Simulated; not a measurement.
Consider AgAu.

Space group P-6m2; the calculation finds a residual pressure of about −5 GPa at this fixed cell. Spin-orbit coupling, left out here, splits and shifts the levels of such heavy elements, by tenths of an eV up to several eV. The cell comes from a database of computed structures, not from a measurement.

```
Ag Au
1.0
     2.93517    0.00000    0.00000
    -1.46758    2.54193    0.00000
     0.00000    0.00000    4.69691
Ag Au
1 1
Direct
  0.00000 0.00000 0.50000
  0.66667 0.33333 0.00000
```

Theory: DFT PBEsol, scalar-relativistic, plane waves, PAW.

What makes up the frontier states of this crystal?

The calculation finds no gap at the Fermi level. The states at the Fermi level: Ag 5s (35 %), Au 6s (35 %) and Au 5d (25 %) by Löwdin projection on a minimal orbital set; in space Au about 60 % and Ag about 40 %.

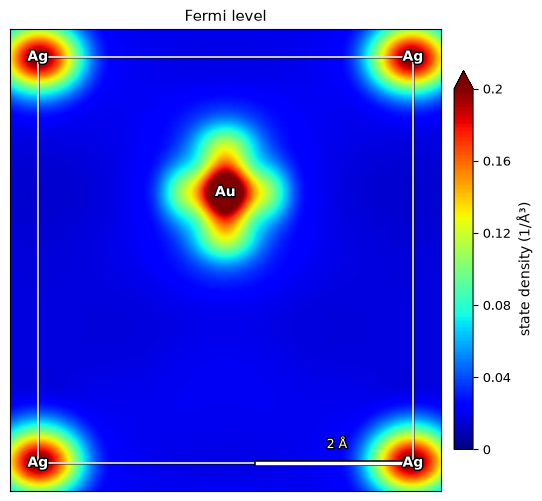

Computed densities of these states (window −0.25 to +0.25 eV about the Fermi level) on the (110) plane of the conventional cell.

In a PAW calculation such maps are meaningful between the atoms, not at the nuclei.

Run times: of two timed runs behind this (inputs of 2 atoms), the shorter took 16 s of wall time and the longer 29 s, on one thread of Arm Neoverse N1. Launch command: `dft run input.yaml --threads 1 --pin off --max-ram 2560MiB --backend cpu --events-out ev --progress --plain --runs-dir out`. The hosts were shared, and the program was a development build.
